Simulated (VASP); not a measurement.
**Dielectric calculation of WO3 (part 1 of 2)**

WO3 (P6/mmm, 12 atoms in the cell), computed with Kohn-Sham DFT of a periodic cell, PBE, VASP PAW PBE potentials, recommended, no spin polarisation (VASP 6.6.1).

The structure derives from an entry of the Crystallography Open Database. It belongs to a series of runs on one base structure; here: grid = ENCUT=300 k=4x4x7 EDIFF=1e-08 PREC=Accurate LREAL=False SIGMA=0.01.

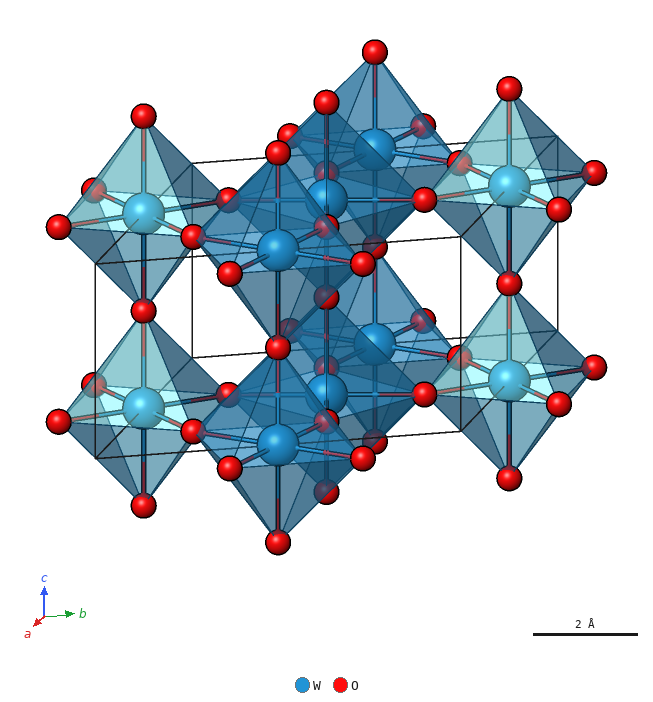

Figure 1. The input geometry (polyhedral view of the cell of the calculation, seen slightly off an axis; polyhedra are completed across the faces of the cell).

INCAR
```
PREC = Accurate ; ENCUT = 300
EDIFF = 1E-8 ; ISMEAR = 0
SIGMA = 0.01 ; LREAL = False
LASPH = True ; NELM = 100
ALGO = Normal ; ISIF = 2
LWAVE = False ; LCHARG = False
GGA = PE ; LEPSILON = True
```

KPOINTS
```
Automatic mesh
0
Gamma
  4 4 7
```

POSCAR
```
WO3
1.0
    7.2980000000      0.0000000000      0.0000000000
   -3.6490000000      6.3202533968      0.0000000000
    0.0000000000      0.0000000000      3.8990000000
W O
3 9
Direct
    0.0000000000      0.5000000000      0.0000000000
    0.5000000000      0.5000000000      0.0000000000
    0.5000000000      0.0000000000      0.0000000000
    0.4240000000      0.2120000000      0.0000000000
    0.2120000000      0.7880000000      0.0000000000
    0.7880000000      0.5760000000      0.0000000000
    0.5760000000      0.7880000000      0.0000000000
    0.7880000000      0.2120000000      0.0000000000
    0.2120000000      0.4240000000      0.0000000000
    0.0000000000      0.5000000000      0.5000000000
    0.5000000000      0.5000000000      0.5000000000
    0.5000000000      0.0000000000      0.5000000000
```

Run on 1 thread of Intel Xeon (Emerald Rapids), 192 GiB of memory available, shared host.

Command:
```bash
cat potpaw_PBE.64/W_sv/POTCAR potpaw_PBE.64/O/POTCAR > POTCAR
mpirun -np 1 vasp_std > vasp.out
```

OSZICAR
```
N       E                     dE             d eps       ncg     rms          rms(c)
DAV:   1     0.856721957940E+03    0.85672E+03   -0.43261E+04  2000   0.118E+03
DAV:   2    -0.666043726653E+02   -0.92333E+03   -0.88963E+03  2119   0.411E+02
DAV:   3    -0.133171553126E+03   -0.66567E+02   -0.65883E+02  2147   0.118E+02
DAV:   4    -0.134540369312E+03   -0.13688E+01   -0.13647E+01  2064   0.178E+01
DAV:   5    -0.134573638600E+03   -0.33269E-01   -0.33199E-01  2070   0.265E+00    0.810E+01
DAV:   6    -0.111134109965E+03    0.23440E+02   -0.10657E+02  2082   0.558E+01    0.213E+01
DAV:   7    -0.110416289729E+03    0.71782E+00   -0.95639E+00  1953   0.151E+01    0.170E+01
DAV:   8    -0.110085231212E+03    0.33106E+00   -0.16956E+00  2095   0.842E+00    0.329E+00
DAV:   9    -0.110020832274E+03    0.64399E-01   -0.17702E-01  2114   0.260E+00    0.685E-01
DAV:  10    -0.110017348083E+03    0.34842E-02   -0.26323E-02  2157   0.998E-01    0.688E-01
[... 114 further cycles ...]
RMM:   5    -0.455588894401E+01   -0.19891E-01   -0.38994E-03  3122   0.248E-01    0.638E-02
RMM:   6    -0.456040265344E+01   -0.45137E-02   -0.41981E-04  3374   0.816E-02    0.273E-02
RMM:   7    -0.456200653704E+01   -0.16039E-02   -0.46449E-05  3100   0.287E-02    0.645E-03
RMM:   8    -0.456231906327E+01   -0.31253E-03   -0.47596E-06  3299   0.940E-03    0.282E-03
RMM:   9    -0.456253995618E+01   -0.22089E-03   -0.81729E-07  3119   0.392E-03    0.972E-04
RMM:  10    -0.456258354972E+01   -0.43594E-04   -0.25061E-07  3429   0.161E-03    0.352E-04
RMM:  11    -0.456257372017E+01    0.98296E-05    0.50152E-08  3268   0.660E-04    0.179E-04
RMM:  12    -0.456257342277E+01    0.29740E-06   -0.63095E-07  3335   0.266E-04    0.318E-05
RMM:  13    -0.456257268176E+01    0.74101E-06    0.35576E-07  2510   0.842E-05    0.128E-05
RMM:  14    -0.456257178491E+01    0.89685E-06   -0.46160E-09  1096   0.350E-05    0.315E-06
```

Parts of OUTCAR
```
PREC = Accurate
   ENCUT = 300
   EDIFF = 1E-8
   ISMEAR = 0
   LREAL = False
   LASPH = True
   NELM = 100
   ISIF = 2
   GGA = PE
   LEPSILON = True

 Found     16 irreducible k-points:

 Following reciprocal coordinates:
            Coordinates               Weight
  0.000000  0.000000  0.000000      1.000000
  0.250000  0.000000  0.000000      6.000000
  0.500000  0.000000  0.000000      3.000000
  0.250000  0.250000  0.000000      6.000000
  0.000000  0.000000  0.142857      2.000000
  0.250000  0.000000  0.142857     12.000000
   k-points           NKPTS =     16   k-points in BZ     NKDIM =     16   number of bands    NBANDS=     57
   number of dos      NEDOS =    301   number of ions     NIONS =     12
   total plane-waves  NPLWV =  42336
   dimension x,y,z NGX =    42 NGY =   42 NGZ =   24
   dimension x,y,z NGXF=    84 NGYF=   84 NGZF=   48
   ions per type =               3   9
   NGX,Y,Z   is equivalent  to a cutoff of   9.57,  9.57, 10.23 a.u.
   NGXF,Y,Z  is equivalent  to a cutoff of  19.13, 19.13, 20.47 a.u.
 SYSTEM =  unknown system
   PREC   = accura    normal or accurate (medium, high low for compatibility)
   ISTART =      0    job   : 0-new  1-cont  2-samecut
   ICHARG =      2    charge: 1-file 2-atom 10-const
   ISPIN  =      1    spin polarized calculation?
   LNONCOLLINEAR =      F non collinear calculations
   LSORBIT =      F    spin-orbit coupling
   LASPH  =      T    aspherical Exc in radial PAW
   ENCUT  =  300.0 eV  22.05 Ry    4.70 a.u.  10.31 10.31  5.51*2*pi/ulx,y,z
   NELM   =    100;   NELMIN=  2; NELMDL= -5     # of ELM steps
   EDIFF  = 0.1E-07   stopping-criterion for ELM
   LREAL  =      F    real-space projection
   EDIFFG = 0.1E-06   stopping-criterion for IOM
   NSW    =      0    number of steps for IOM
   IBRION =     -1    ionic relax: 0-MD 1-quasi-New 2-CG
   NFREE  =      0    steps in history (QN), initial steepest desc. (CG)
   ISIF   =      2    stress and relaxation
   ISYM   =      2    0-nonsym 1-usesym 2-fastsym
   POTIM  = 0.5000    time-step for ionic-motion
   TEBEG  =    0.0;   TEEND  =   0.0 temperature during run
   PSTRESS=    0.0 pullay stress
   NELECT =      96.0000    total number of electrons
   NUPDOWN=      -1.0000    fix difference up-down
   EMIN   =  10.00;   EMAX   =-10.00  energy-range for DOS
   EFERMI =   0.00;   METHOD = LEGACY
   ISMEAR =     0;   SIGMA  =   0.01  broadening in eV -4-tet -1-fermi 0-gaus
   EFERMI_NEDOS =   21; number of points for ismear=-14 and -15
   IALGO  =     38    algorithm
   IMIX   =      4    mixing-type and parameters
     AMIX     =   0.40;   BMIX     =  1.00
     AMIX_MAG =   1.60;   BMIX_MAG =  1.00
  volume/ion in A,a.u.               =      14.99       101.14
  Fermi-wavevector in a.u.,A,eV,Ry     =   1.328010  2.509575 23.995382  1.763611
  Thomas-Fermi vector in A             =   2.457280
   LORBIT       =      0    0 simple, 1 ext, 2 COOP (PROOUT), +10 PAW based schemes
   GGA     = PE    functional components
   LHFCALC =     F    Hartree Fock is set to
   AEXX    =    0.0000 exact exchange contribution
   IVDW    =     0    specifies the selected vdW correction
   LEPSILON=     T    determine dielectric tensor
   LRPA    =     F    only Hartree local field effects (RPA)
 non-spin polarized calculation
 Gauss-broadening in eV      SIGMA  =   0.01
  energy-cutoff  :      300.00
  volume of cell :      179.84
 maximum number of plane-waves:      2153
 NGX is ok and might be reduce to    42
   NGX = 21   NGY = 21   NGZ = 11

--------------------------------------- Ionic step        1  -------------------------------------------

 number of electron      95.9999895 magnetization

 E-fermi :   0.8615     XC(G=0):  -9.1451     alpha+bet : -8.5662

 val. band max:        0.7927286154   @ k =   0.0000   0.0000   0.4286
 cond. band min:       1.4732612125   @ k =   0.0000   0.0000   0.0000
 fundamental gap:      0.6805325971
 Fermi energy:         0.8614525523

 k-point     1 :       0.0000    0.0000    0.0000
  band No.  band energies     occupation
      1     -74.0585      2.00000
      2     -74.0562      2.00000
      3     -74.0562      2.00000
      4     -38.3661      2.00000
      5     -38.3552      2.00000
      6     -38.3552      2.00000
      7     -38.2720      2.00000
      8     -38.2291      2.00000
      9     -38.2291      2.00000
     10     -38.1691      2.00000
     11     -38.1612      2.00000
     12     -38.1612      2.00000
     13     -17.9149      2.00000
     14     -17.4158      2.00000
     15     -17.4158      2.00000
     16     -16.6897      2.00000
     17     -16.6897      2.00000
     18     -16.6818      2.00000
     19     -15.9462      2.00000
     20     -15.8570      2.00000
     21     -15.8570      2.00000
     22      -6.4114      2.00000
     23      -6.2223      2.00000
     24      -6.2223      2.00000
     25      -4.9938      2.00000
     26      -3.1168      2.00000
     27      -2.8943      2.00000
     28      -2.8943      2.00000
     29      -2.5021      2.00000
     30      -2.1493      2.00000
     31      -2.0156      2.00000
     32      -2.0156      2.00000
     33      -2.0091      2.00000
     34      -1.7480      2.00000
     35      -1.7480      2.00000
     36      -1.7193      2.00000
     37      -1.7193      2.00000
     38      -0.8090      2.00000
     39      -0.8090      2.00000
     40      -0.6784      2.00000
     41      -0.5431      2.00000
     42      -0.5431      2.00000
     43      -0.4396      2.00000
     44      -0.4396      2.00000
     45      -0.3009      2.00000
     46      -0.1192      2.00000
     47      -0.0807      2.00000
     48      -0.0807      2.00000
     49       1.4733      0.00000
     50       1.5878      0.00000
     51       1.5878      0.00000
     52       3.2974      0.00000
     53       3.2974      0.00000
     54       4.9490      0.00000
     55       5.0662      0.00000
     56       5.0662      0.00000
     57       5.2043      0.00000

 k-point     2 :       0.2500    0.0000    0.0000
  band No.  band energies     occupation
      1     -74.0580      2.00000
      2     -74.0564      2.00000
      3     -74.0561      2.00000
      4     -38.3589      2.00000
      5     -38.3434      2.00000
      6     -38.3420      2.00000
      7     -38.2815      2.00000
      8     -38.2485      2.00000
      9     -38.2331      2.00000
     10     -38.1681      2.00000
     11     -38.1622      2.00000
     12     -38.1612      2.00000
     13     -17.7869      2.00000
     14     -17.3522      2.00000
     15     -17.2364      2.00000
     16     -16.7157      2.00000
     17     -16.6879      2.00000
     18     -16.6631      2.00000
     19     -16.1934      2.00000
     20     -16.1116      2.00000
     21     -15.8818      2.00000
     22      -6.3090      2.00000
     23      -5.7739      2.00000
     24      -5.6043      2.00000
     25      -4.7735      2.00000
     26      -3.0471      2.00000
     27      -2.9378      2.00000
     28      -2.9313      2.00000
     29      -2.8586      2.00000
     30      -2.7247      2.00000
     31      -2.5368      2.00000
     32      -2.5072      2.00000
     33      -2.0500      2.00000
     34      -1.7949      2.00000
     35      -1.6930      2.00000
     36      -1.6683      2.00000
     37      -1.3477      2.00000
     38      -0.9053      2.00000
     39      -0.8453      2.00000
     40      -0.7814      2.00000
     41      -0.7319      2.00000
     42      -0.7260      2.00000
     43      -0.4907      2.00000
     44      -0.4584      2.00000
     45      -0.3752      2.00000
     46      -0.2004      2.00000
     47      -0.1782      2.00000
     48      -0.0872      2.00000
     49       1.5468      0.00000
     50       2.2700      0.00000
     51       2.2775      0.00000
     52       3.4865      0.00000
     53       3.7294      0.00000
     54       4.5547      0.00000
     55       4.6415      0.00000
     56       5.0329      0.00000
     57       5.2532      0.00000

 k-point     3 :       0.5000    0.0000    0.0000
  band No.  band energies     occupation
      1     -74.0573      2.00000
      2     -74.0568      2.00000
      3     -74.0562      2.00000
      4     -38.3580      2.00000
      5     -38.3151      2.00000
      6     -38.3055      2.00000
      7     -38.3054      2.00000
      8     -38.2880      2.00000
      9     -38.2361      2.00000
     10     -38.1663      2.00000
     11     -38.1638      2.00000
     12     -38.1612      2.00000
     13     -17.6683      2.00000
     14     -17.1313      2.00000
     15     -16.9267      2.00000
     16     -16.8387      2.00000
     17     -16.6247      2.00000
     18     -16.5856      2.00000
     19     -16.5632      2.00000
     20     -16.5564      2.00000
     21     -15.8851      2.00000
     22      -6.2982      2.00000
     23      -4.4923      2.00000
     24      -4.4347      2.00000
     25      -4.4084      2.00000
     26      -4.0836      2.00000
     27      -3.9332      2.00000
     28      -3.6474      2.00000
     29      -2.9889      2.00000
     30      -2.7015      2.00000
     31      -2.6623      2.00000
     32      -2.3939      2.00000
     33      -2.0598      2.00000
     34      -2.0365      2.00000
     35      -1.9047      2.00000
     36      -1.6011      2.00000
     37      -1.3047      2.00000
     38      -1.2213      2.00000
     39      -1.1192      2.00000
     40      -0.8486      2.00000
     41      -0.8062      2.00000
     42      -0.6115      2.00000
     43      -0.5668      2.00000
     44      -0.4434      2.00000
     45      -0.3751      2.00000
     46      -0.0936      2.00000
     47      -0.0393      2.00000
     48       0.0360      2.00000
     49       1.5492      0.00000
     50       3.4262      0.00000
     51       3.5009      0.00000
     52       3.5107      0.00000
     53       3.5589      0.00000
     54       3.6434      0.00000
     55       4.4192      0.00000
     56       4.9087      0.00000
     57       5.0331      0.00000

 k-point     4 :       0.2500    0.2500    0.0000
  band No.  band energies     occupation
      1     -74.0574      2.00000
      2     -74.0568      2.00000
      3     -74.0561      2.00000
      4     -38.3433      2.00000
      5     -38.3416      2.00000
      6     -38.3055      2.00000
      7     -38.3054      2.00000
      8     -38.2689      2.00000
      9     -38.2432      2.00000
     10     -38.1664      2.00000
     11     -38.1638      2.00000
     12     -38.1611      2.00000
     13     -17.5862      2.00000
     14     -17.3243      2.00000
     15     -16.9087      2.00000
     16     -16.8505      2.00000
     17     -16.6703      2.00000
     18     -16.5803      2.00000
     19     -16.5709      2.00000
     20     -16.1525      2.00000
     21     -16.1405      2.00000
     22      -5.7895      2.00000
     23      -5.6432      2.00000
     24      -4.4746      2.00000
     25      -4.2339      2.00000
     26      -4.1782      2.00000
     27      -3.5664      2.00000
     28      -2.9181      2.00000
     29      -2.8230      2.00000
     30      -2.7316      2.00000
     31      -2.6470      2.00000
     32      -2.5455      2.00000
     33      -2.4219      2.00000
     34      -2.2532      2.00000
     35      -2.0226      2.00000
     36      -1.5715      2.00000
     37      -1.2331      2.00000
     38      -1.0739      2.00000
     39      -0.8851      2.00000
     40      -0.8089      2.00000
     41      -0.7361      2.00000
     42      -0.6899      2.00000
     43      -0.6489      2.00000
     44      -0.5185      2.00000
     45      -0.3411      2.00000
     46      -0.3347      2.00000
     47      -0.1808      2.00000
     48       0.0940      2.00000
     49       2.2107      0.00000
```
